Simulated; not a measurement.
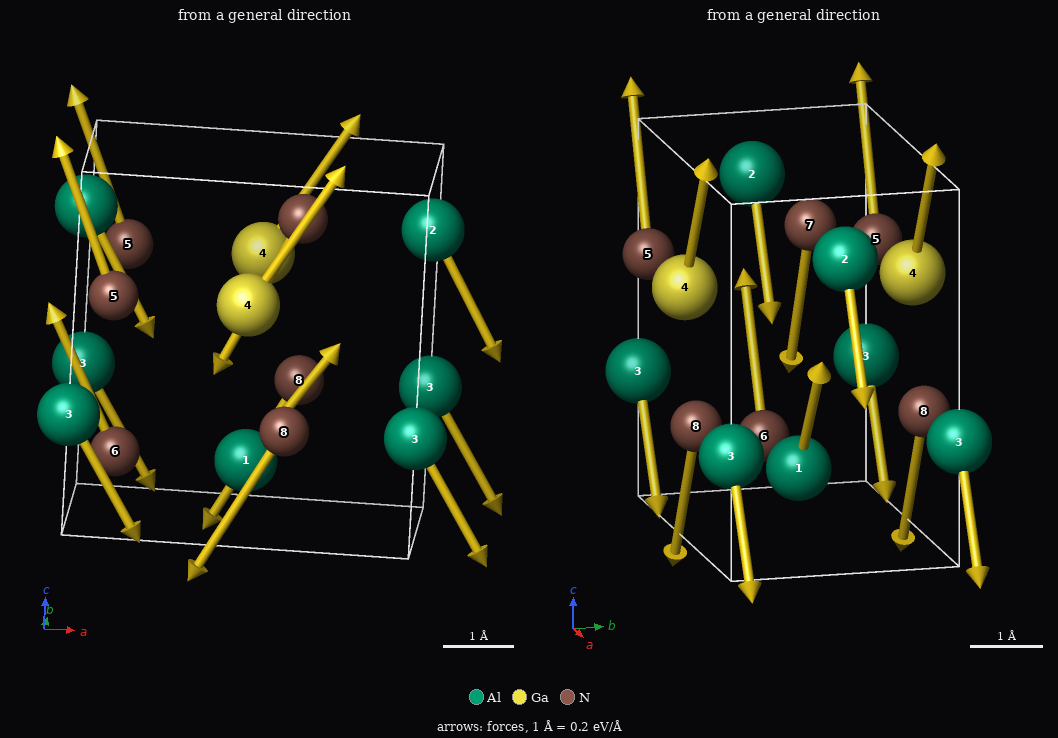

Structure drawing (spheres-only), viewed from two general directions. Thin lines show the simulation cell, with boundary atoms drawn in all their periodic places. The arrows are the computed forces on the atoms.

System: Al$_{3}$GaN$_{4}$. Level of theory and settings: unnamed code, DFT r2SCAN, scalar-relativistic, plane waves, PAW, plane-wave cutoff 500 eV, a 6×8×4 sampling of the Brillouin zone, Gaussian smearing of 0.05 eV, no spin polarisation.

**Are the forces small enough to call this converged?**

No. The atoms still feel forces of up to about 0.47 eV/Å, far above a usual threshold of 0.01 to 0.03 eV/Å.

**How large is the mean force on each element?**

Mean magnitudes: about Al 0.35 eV/Å, Ga 0.42 eV/Å, N 0.44 eV/Å.

Its origin is a structure listed in the Materials Project. The cell was then strained or its atoms displaced on purpose. It was run through an electronic-structure code as a DFT input.

Run time: the r2SCAN single point behind this (8 atoms in its input) needed 6.3 s of wall time on 2 threads of AMD EPYC 9R45 (Zen 5), with a peak memory of 0.63 GiB. The host was shared with other jobs. The program was a development build.
